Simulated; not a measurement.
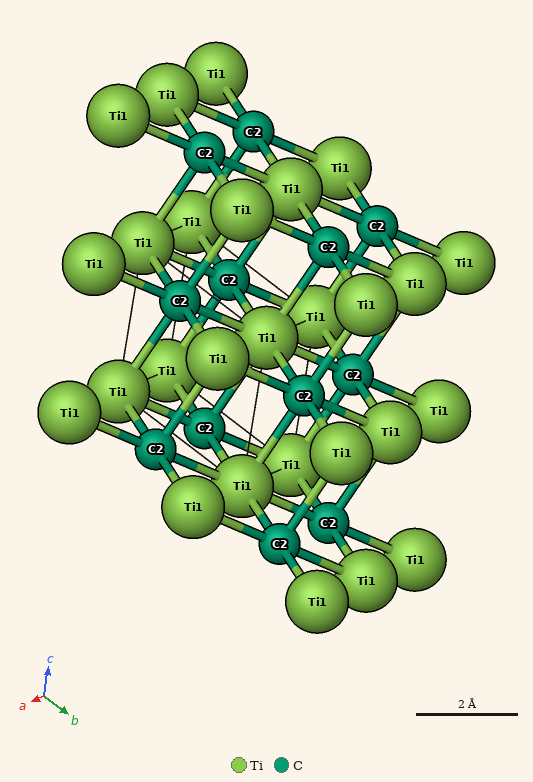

Fig. 1: The structure as given in the input (ball-and-stick view of the reduced cell, repeated 2 × 2 × 2, seen slightly off an axis; atoms are numbered from 1 in the order of the input). An atom can appear more than once, as a periodic image.

**Single-point calculation, with input and output: TiC**

- system: TiC (2 atoms in the cell)
- method: DFT PBE, scalar-relativistic, plane waves, PAW, no spin polarisation

The structure derives from an entry of the Crystallography Open Database. It belongs to a series of runs on one base structure; here: strain +0.025 along x and y, +0.050 along z, atoms carried along. Figures and captions count atoms from 1; the log counts them from 0 in places.

Log:
```
Engine: dft, x86_64-unknown-linux-gnu
Pseudopotentials: kind: paw
Pseudopotential: Ti, paw, valence charge 12, recommended cutoff 420 eV (normal), Ti.paw
Pseudopotential: C, paw, valence charge 4, recommended cutoff 420 eV (normal), C.paw
Functional definition: PBE
  parameter kappa = 0.804
  parameter beta = 0.06672455060314922
  exchange = pbe_x(kappa = kappa, mu = beta*pi^2/3)
  correlation = pbe_c(beta = beta)
Crystal: 2 atoms, lattice volume = 22.435 Å³
Basis set: ecut = 420 eV, 427 PW (Γ), exchange–correlation on 48×48×48 points (8 copies of the dense FFT grid, shifted against one another)
Bands: 12, of which v1, the nominal top of the filled ones, is band 8 counted from 1 (7 counted from 0)
Symmetry: 16 space group operations
Space group: I4/mmm (ITA 139), of the structure as read, at distance tolerance 2.8e-5 Å
k-points: 1063 of 13824
Non-local potential: Ti, projectors of the file, l = 0: 3, l = 1: 2, l = 2: 3, l = 3: 1
Non-local potential: C, projectors of the file, l = 0: 2, l = 1: 2, l = 2: 1
PAW form: soft (Blöchl's): semilocal exchange-correlation on the pseudo side does not see the compensation charge
PAW one-centre angular grid: Ti, 590 points (default); XC on 64 Gauss nodes
PAW one-centre angular grid: C, 110 points (default); XC on 64 Gauss nodes
Initial density: superposition of atomic densities (neutral atoms: chi_scale 0, normalization atom), corrected by the library's trained network
Initial wavefunctions: pseudopotential atomic-orbital guess
Functional: x = pbe(κ = 0.804, μ = 0.2195149727645171), c = pbe(β = 0.06672455060314922)
SCF iter   1: F=—  HF=-2752.124684 eV  |F-HF|=—  |Δ(HF+E_count)|=         —  Δρ=3.36e-3  dr2=9.22e-4  ethr=1.77e-3  ⟨swp⟩=4.2  Hψ=62540  notcnv=0
preconditioner: auto → none  [metal: Δε(μ)=0.007 eV  Ē_g=7.235 eV  σ=0.150 eV  W_gap=0.03  n_scr=8 (ndim 8)  ℏωp=22.2 eV  f_vac=0.000  D(μ)=0.32/eV (n_scr^D=0)  sad-step TF]
SCF iter   2: F=—  HF=-2752.124304 eV  |F-HF|=—  |Δ(HF+E_count)|=   3.80e-4  Δρ=1.97e-3  dr2=3.64e-4  ethr=5.76e-6  ⟨swp⟩=1.0  Hψ=21330  notcnv=0
SCF iter   3: F=—  HF=-2752.124329 eV  |F-HF|=—  |Δ(HF+E_count)|=   2.49e-5  Δρ=1.16e-4  dr2=1.53e-6  ethr=2.27e-6  ⟨swp⟩=2.0  Hψ=14973  notcnv=0
SCF iter   4: F=—  HF=-2752.124332 eV  |F-HF|=—  |Δ(HF+E_count)|=   2.64e-6  Δρ=1.98e-5  dr2=9.28e-8  ethr=9.54e-9  ⟨swp⟩=2.4  Hψ=18763  notcnv=0
iter 5 did not close the SCF: its close was put off for the readings that it lacked (scf_convergence_deferred on its scf_iter line)
SCF iter   5: F=-2752.124332 eV  HF=-2752.124332 eV  |F-HF|=7.35e-10  |Δ(HF+E_count)|=   3.40e-9  Δρ=3.87e-6  dr2=1.87e-9  ethr=5.80e-10  ⟨swp⟩=2.0  Hψ=17414  notcnv=0
SCF iter   6: F=-2752.124332 eV  HF=-2752.124332 eV  |F-HF|=2.26e-10  |Δ(HF+E_count)|=  1.33e-10  Δρ=1.17e-6  dr2=2.28e-10  ethr=1.17e-11  ⟨swp⟩=4.3  Hψ=59521  notcnv=0
SCF 1 converged in 6 iterations: F = -2752.124332 eV  dr2 = 2.28e-10
  greatest PAW one-centre occupation: 0.999 electrons in one spin orbital (limit 2), on the Ti atom at site 0 (counted from 0), in its partial waves of l = 0
```

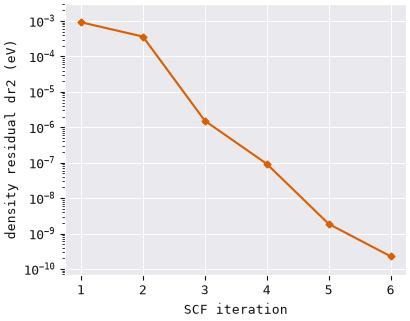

Fig. 2: Convergence of the self-consistent field: density residual dr2 against the SCF iteration. The residual falls at every step.

```
SCF converged after 6 iterations
Free energy (F): -2752.124332 eV
Harris-Foulkes:  -2752.124332 eV  (|F-HF|=2.26e-10)
Internal energy: -2752.120715 eV  (E = F + TS)
E sigma→0 (E₀):  -2752.122523 eV
Entropy (-TS):   -0.003617 eV (-1.808 meV/atom)
Fermi energy:    13.069512 eV
--- Per-component energies (eV) ---
  E_band       = -137.481643
  E_kinetic    = 356.594394
  E_local      = -834.967700  (includes V_loc(G=0)·N_el)
  E_nonlocal   = 31.652353
  E_hartree    = 332.664958
  E_xc         = -145.675169
  E_vxc        = -181.751187  (∫ρ·V_xc dr)
  E_paw        = -1144.622087  (= ΣΔE_a)
  E_vpaw       = -174.338998  (= ΣTr[D̂ρ^β])
  E_aug_tail   = 0.000127  (compensation charges beyond the density's cutoff)
  E_ewald      = -1347.767591
  E_smearing   = -0.003617  (= −TS)
  E_closure    = 0.000000  (closes the sum)
  Σ components = -2752.124332   (vs F -2752.124332, Δ=0.00e0)
--- Forces (eV/Å), atoms counted from 1 ---
  atom   1  Ti     0.00000000     0.00000000     0.00000000
  atom   2  C      0.00000000    -0.00000000    -0.00000000
  max |Σ_I F_I| component: 1.18e-29 eV/Å
--- Stress (GPa, compression-positive) ---
      -18.169557       0.000000       0.000000
        0.000000     -18.169557      -0.000000
       -0.000000      -0.000000     -23.465499
  P = ⅓ Tr σ = -19.9349 GPa (-199.349 kbar)
--- Band table (eV; the first three rows and the last of 1063) ---
  k-point 0: bands = ["-43.7760", "-19.8745", "-19.8336", "-19.8336", "1.1261", "13.6162", "13.7685", "13.7685", "14.4840", "14.5796", "14.6364", "14.6364"]
  k-point 1: bands = ["-43.7752", "-19.8769", "-19.8379", "-19.8341", "1.1610", "13.4907", "13.6309", "13.7168", "14.0711", "14.1446", "14.7220", "15.1261"]
  k-point 2: bands = ["-43.7729", "-19.8861", "-19.8483", "-19.8355", "1.2650", "13.0658", "13.2541", "13.3594", "13.9600", "14.0154", "14.9054", "15.7382"]
  k-point 1062: bands = ["-43.7176", "-20.1709", "-19.9426", "-19.9426", "3.2776", "9.5997", "11.7412", "13.0719", "13.0719", "15.4285", "16.1105", "16.1105"]
```

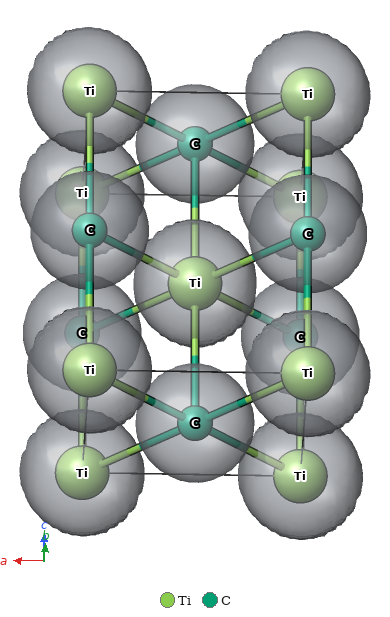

Fig. 3: Isosurface of the valence pseudo-density at 0.6 e/Å³ (grey), seen at an oblique angle. Sticks mark near contacts. The outline is the cell set on symmetry axes. At this value the density breaks into separate islands; it holds about 70 % of the electrons treated as valence (semicore included). It is pinched off along the Ti–C (2.22 Å) and Ti–C (2.27 Å) contacts. On the grid the lowest density along these lines, outside the cores, is 0.46 e/Å³ (Ti–C, 2.22 Å) and 0.41 e/Å³ (Ti–C, 2.27 Å). The plotted fields are those of the smooth pseudo-waves, so they aren't physical inside the PAW spheres.

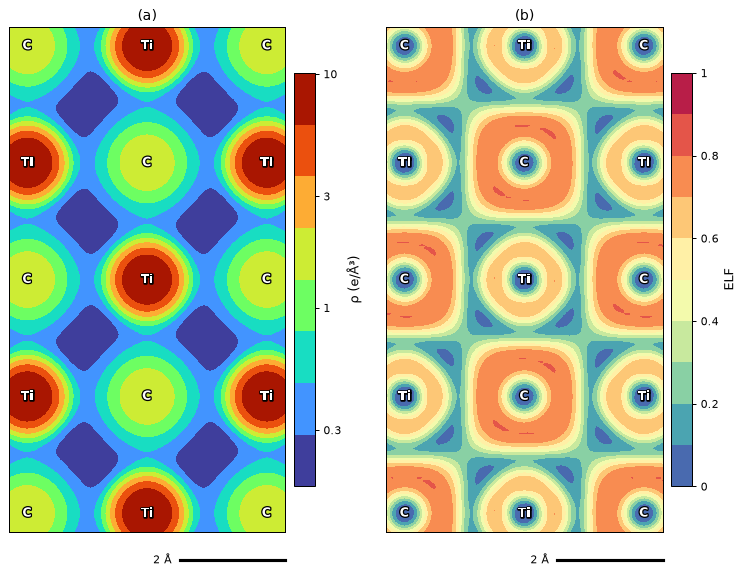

Fig. 4: (a) valence electron density; (b) ELF on the (110) plane of the conventional cell. Atoms in the plane: Ti and C. Ti–C (2.22 Å): ρ at the midpoint is about 0.46 e/Å³; the ELF is about 0.30 at the midpoint; a polar contact without a shared pair, in a metal. Ti–C (2.27 Å): ρ at the midpoint is about 0.41 e/Å³; the ELF is about 0.30 at the midpoint; a polar contact without a shared pair, in a metal. Away from the nuclei the density in this plane falls to 0.17 e/Å³ at its lowest. The strong features right at Ti lie inside the PAW spheres (semicore, d or f shells) and say nothing about bonding.

The run was set up as follows.

Input:
```yaml
crystal:
  lattice:
    - [0.0, 2.2206230637, 2.2747846019]
    - [2.2206230637, 0.0, 2.2747846019]
    - [2.2206230637, 2.2206230637, 0.0]
  atoms:
    - { symbol: Ti, position: [0.0, 0.0, 0.0] }
    - { symbol: C, position: [0.5, 0.5, 0.5] }
basis:
  ecutwfc: 420
kpoints:
  mp_grid: { grid: [24, 24, 24] }
hamiltonian:
  xc: pbe
scf:
  occupations: { method: gaussian, width: 0.15 }
output:
  forces: true
  stress: true
  eigenvalues: true
  write_density: true
  write_potential: true
  elf: true
  volumetric_format: npy
```

Command:
```bash
dft run input.yaml --threads 2 --pin off --max-ram 5120MiB --backend cpu --events-out ev --progress --plain --runs-dir out
```

Key numbers:

| quantity | value |
| --- | --- |
| outcome | converged |
| space group (tolerance 0.01 Å) | I4/mmm (139) |
| electrons treated | 16 |
| free energy | −2752.1243 eV |
| Fermi energy | 13.070 eV |
| gap on the k-point mesh | none (metallic) |
| pressure | −19.93 GPa |
| largest force (length of the vector) | under 0.001 eV/Å |
| hardware | 2 threads of Intel Xeon (Sapphire Rapids), 32 GiB of memory available, shared host |
| wall time | 6.6 s (CPU time 13 s) |
| peak memory | 0.64 GiB |

Remarks:

The cell is under a tension of 19.9 GPa at this level, so it is not at its volume of zero pressure.
